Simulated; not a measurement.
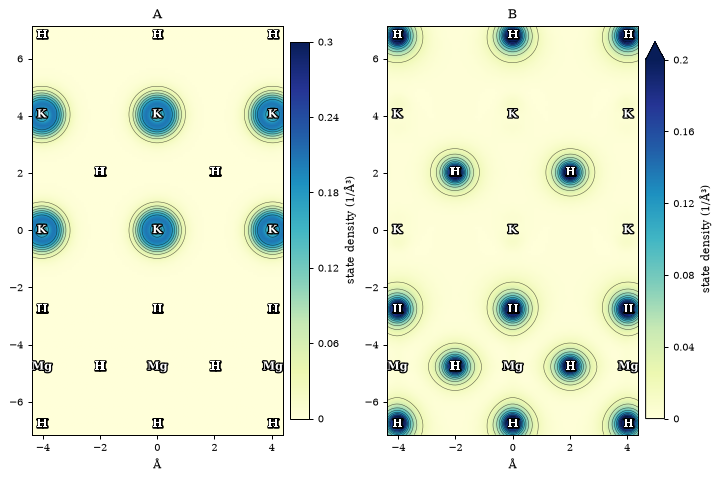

K$_{2}$MgH$_{4}$: densities of the states in two energy windows, on the (010) plane of the conventional cell.

Space group I4/mmm.

Level of theory: DFT r2SCAN, scalar-relativistic, plane waves, PAW.

The plotted fields are those of the smooth pseudo-waves, so they aren't physical inside the PAW spheres.

Question: Match the panels to the energy ranges (zero at the valence-band maximum): −13.27 to −12.91 eV and −0.6 to 0.0 eV.

Answer: Panel A: −13.27 to −12.91 eV, a separate group of bands (semicore or deep states), mainly K 3p (over 95 %).
Panel B: −0.6 to 0.0 eV, the top of the valence band, mainly H 1s (over 95 %).
The characters are Löwdin shares on a minimal set of atomic orbitals.

Cost: of two timed runs behind this (inputs of 7 atoms), the shorter took 13 s of wall time and the longer 37 s, on 2 threads of Intel Xeon at 2.7 GHz. The hosts were shared, so the times are rough. The program was a development build.
